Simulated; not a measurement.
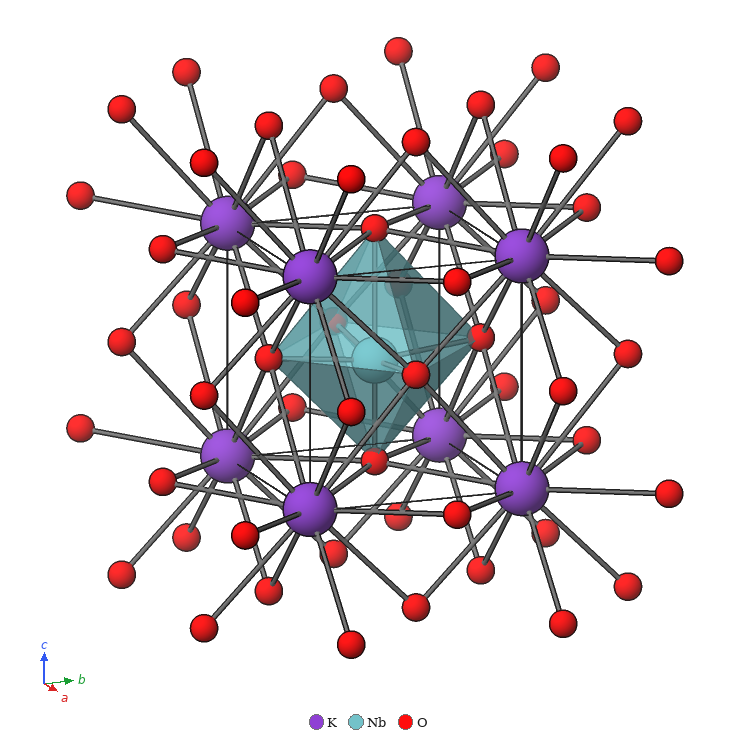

Shown here is a polyhedral view of the crystal, taken slightly off an axis. The wireframe shows the conventional unit cell. Some atoms of the next cells are drawn as well. Cell: a = 3.99 Å, b = 3.99 Å, c = 4.22 Å, α = 90.00°, β = 90.00°, γ = 90.00°.

Origin of the cell: a structure as deposited in the Crystallography Open Database. Earlier steps of the study may have refined or changed the cell and positions. An electronic-structure calculation with the program was run on it.

Q: Describe the arrangement of the atoms.

A: The material is KNbO3. The atoms follow space group P4mm (No. 99); the Bravais lattice is primitive tetragonal. Content of the cell: 1 K, 1 Nb, 3 O (Z = 1). The polyhedra are NbO6 octahedra; they share corners. Each K has twelve O at about 2.8 to 3.0 Å. Each Nb atom is coordinated by six O in a distorted octahedral arrangement at about 1.8 to 2.4 Å. O bonds to four K and two Nb in a distorted octahedral arrangement (about 2.8 to 3.0 Å to K, 1.8 to 2.4 Å to Nb). The bonds build a three-dimensional framework.

Results below were computed with DFT PBE, scalar-relativistic, plane waves, PAW; the settings were plane-wave cutoff 420 eV, an 8×8×8 k-point grid, Gaussian smearing of 0.02 eV, no spin polarisation.

Q: Metal or not?

A: A semiconductor at this level, with a gap of 1.60 eV, indirect.

Q: How charged are the atoms, by the Bader scheme?

A: K +0.83 e; Nb +2.71 e; O -1.20 to -1.14 e.

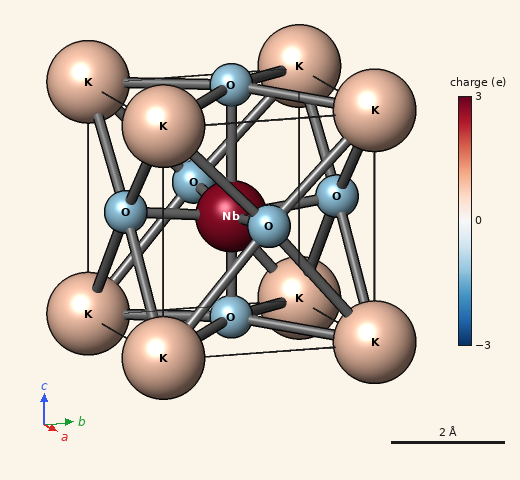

The atoms coloured by those charges. The run's cell of 5 atoms is drawn.

Q: Does the calculation find this structure at rest?

A: Yes. All forces vanish to within 0.01 eV/Å. The pressure is 0.0 GPa, close to zero.

Timing: the PBE single point behind this (5 atoms in its input) took 1.7 min of wall time on one thread of Arm Neoverse V1. The command was `dft run input.yaml --threads 1 --pin off --max-ram 2560MiB --backend cpu --events-out ev --progress --plain --runs-dir out`. The host was shared, and the program was a development build.
